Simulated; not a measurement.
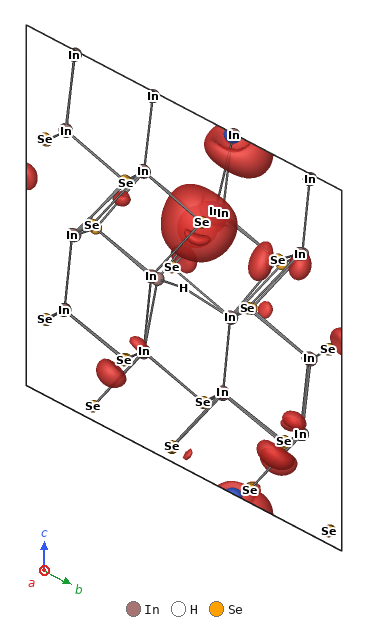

Figure 1: H on a selenium site in InSe (64-site supercell, relaxed). Spin density (up less down): red surfaces at +0.008 and blue ones at −0.008 e/Å³, in the supercell (defect at the centre) seen along the a axis.

Host space group C2/m; k mesh 1×1×1 (Γ alone, too coarse to place levels well against the band edges), Gaussian smearing of 0.05 eV; spin-polarised. The whole host distorts in the relaxation (its database cell isn't a minimum at this level), so more than the defect changes. The H atom has relaxed 1.1 Å away from where it was put; distances are from its end position. The defect started at one place with small seeded moments; other sites and spin states weren't tried.

These are results of an electronic-structure code, DFT PBE, scalar-relativistic, plane waves, PAW, not measurements.

Core electrons are frozen (PAW), so the fields are smoothed inside the atomic spheres.

> How large is the moment, and where does it sit?

The supercell carries 1.0 μB.
The unpaired spin is partly localised: about 30 % of it stands above the even share that like atoms far from the site hold, and about 25 % lies on the four atoms within 2.9 Å of the site, out of 64.
Shares are sums over atomic cells sized by the Bader volumes.

Run times: 3 timed runs behind this (inputs of 64 atoms) took 14 s to 5.1 min of wall time each, on 8 threads of Arm Neoverse V2. Launch command: `dft run input.yaml --threads 8 --pin off --max-ram 16384MiB --backend cpu --events-out ev --progress --plain --runs-dir out`. The machines were shared, and the program was a development build.
